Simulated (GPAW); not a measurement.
```yaml
crystal:
  lattice:
    - [4.18899, 0.00000, 0.00000]
    - [-2.09449, 3.62777, 0.00000]
    - [0.00000, 0.00000, 11.03708]
  atoms:
    - { symbol: Te, position: [0.33333, 0.66667, 0.19544] }
    - { symbol: Te, position: [0.00000, 0.00000, 0.52878] }
    - { symbol: Te, position: [0.66667, 0.33333, 0.86211] }
    - { symbol: Ge, position: [0.66667, 0.33333, 0.32556] }
    - { symbol: Ge, position: [0.33333, 0.66667, 0.65889] }
    - { symbol: Ge, position: [0.00000, 0.00000, 0.99222] }
```

Space group R3m; a structure from a database of computed crystals, not necessarily the ambient phase; computed pressure about 5 GPa in this cell.

These are results of GPAW Kohn-Sham DFT of a periodic cell, BLYP with D3(BJ), PAW data sets made by gpaw-setup for the functional (GPAW), not measurements.

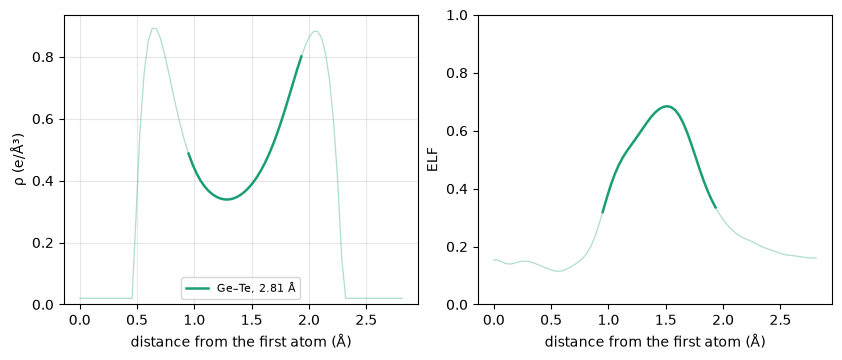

GeTe. Valence electron density and electron localisation function along straight lines between neighbouring atoms. Thin, pale parts lie inside the atomic spheres.

Core electrons are frozen (PAW), and the valence fields are smoothed inside the atomic spheres.

What can be read from the curves?

Answer. Ge–Te (2.81 Å): the density is about 0.35 e/Å³ at the midpoint; the ELF peaks at about 0.70 in the valence shell of Te, 1.3 Å from its nucleus, and is about 0.65 at the midpoint.

Cost: the BLYP+D3(BJ) single point behind this (2 atoms in its input) needed 19 s of wall time on one thread of Arm Neoverse V2. The host was shared, so the time is rough.
